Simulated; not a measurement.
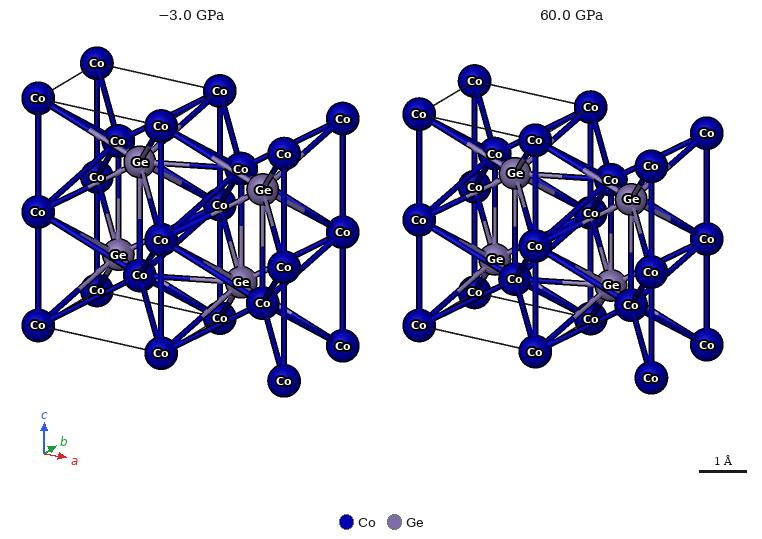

Solid Co2Ge (set up in P6_3/mmc), relaxed (cell and atoms) at several target pressures. The picture shows the first and the last member. A ball-and-stick model of the cell of the calculation, repeated 2 × 1 × 1 with one cell outlined, seen slightly off an axis.

Computed with an electronic-structure code: DFT PBEsol, scalar-relativistic, plane waves, PAW. Set-up: plane-wave cutoff 420 eV; k-point mesh 12 × 12 × 8; occupations gaussian; smearing width 0.1 eV; no spin polarisation; cell and atoms relaxed; force threshold 0.008 eV/Å.

| pressure (GPa) | volume (Å³/atom) | a (Å) | c (Å) |
| --- | --- | --- | --- |
| −3.0 | 11.241 | 3.963 | 4.958 |
| 0.0 | 11.091 | 3.947 | 4.932 |
| 3.0 | 10.949 | 3.932 | 4.907 |
| 8.0 | 10.739 | 3.909 | 4.869 |
| 15.0 | ? | ? | ? |
| 30.0 | 10.011 | 3.826 | 4.739 |
| 60.0 | 9.323 | 3.742 | 4.613 |

Question: Estimate the missing row from the others, and compare with the calculation.

Answer: Murnaghan's form V = V₀(1 + B′P/B₀)^(−1/B′), with V₀ = 11.091 Å³ from the row at zero pressure, fits the other rows with B₀ = 232 GPa and B′ = 4.33 (largest miss 0.003 Å³). At 15.0 GPa it gives 11.091 × (1 + 4.33 × 15.0/232)^(−1/4.33) = 10.476 Å³ per atom. The calculation gives 10.476 Å³/atom (a = 3.880 Å, c = 4.822 Å). The estimate is right to the digits shown. From the first member to the last: Co–Co 2.479 → 2.306 Å, Co–Ge 2.479 → 2.306 Å, Co–Ge 2.602 → 2.449 Å.

The whole series:

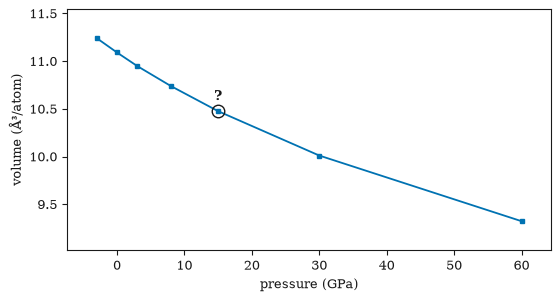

Cost: 7 of the runs behind this (inputs of 6 atoms) took 2.5 to 2.8 min of wall time each (median 2.6 min), on one thread of Arm Neoverse N1. Among them: PBEsol cell relaxation, 2.8 min. Launch command: `dft run input.yaml --threads 1 --pin off --max-ram 2560MiB --backend cpu --events-out ev --progress --plain --runs-dir out`. The hosts were shared, and the program was a development build.
